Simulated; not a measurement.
```
CELL_PARAMETERS angstrom
2.76642 0.00000 0.00000
-1.38321 2.39579 0.00000
0.00000 0.00000 2.21310
ATOMIC_POSITIONS crystal
Si 0.00000 0.00000 0.00000
```

Space group P6/mmm; a cell that goes back to a database of computed crystals (as listed there, or changed since), not necessarily the ambient phase; computed pressure about 11 GPa in this cell.

Theory: DFT r2SCAN, scalar-relativistic, plane waves, PAW.

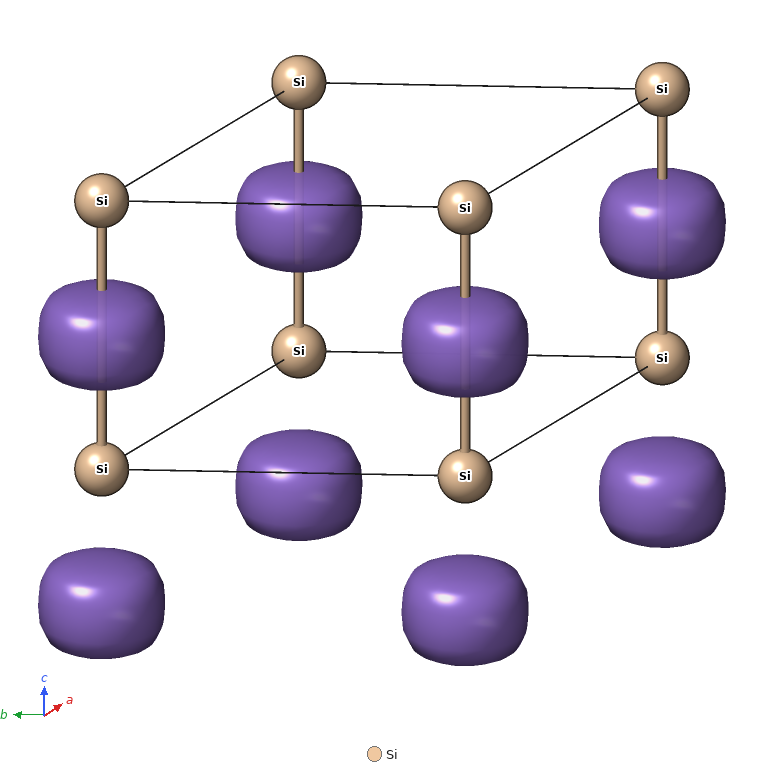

Si. Isosurface of the electron localisation function at 0.85 (purple), seen at an oblique angle. Only the valence region is drawn (cores and ρ < 0.01 e/Å³ removed). Sticks mark near contacts.

In a PAW calculation such maps are meaningful between the atoms, not at the nuclei.

Question: Identify the bonds, lone pairs and shells in this picture.

Answer: The surface consists of one region between bonded Si–Si atoms, counted in one cell of 1 atoms. Any copies at cell faces, edges or corners count once. Along the contacts the grid gives the following. Si–Si (2.21 Å): the ELF peaks at about 0.95 between the atoms.

Run time: a run of the r2SCAN single point behind this needed 15 s of wall time on one thread of Arm Neoverse V1, with a peak memory of 0.42 GiB. The command was `dft run input.yaml --threads 1 --pin off --max-ram 2560MiB --backend cpu --events-out ev --progress --plain --runs-dir out`. The host was shared, and the program was a development build.
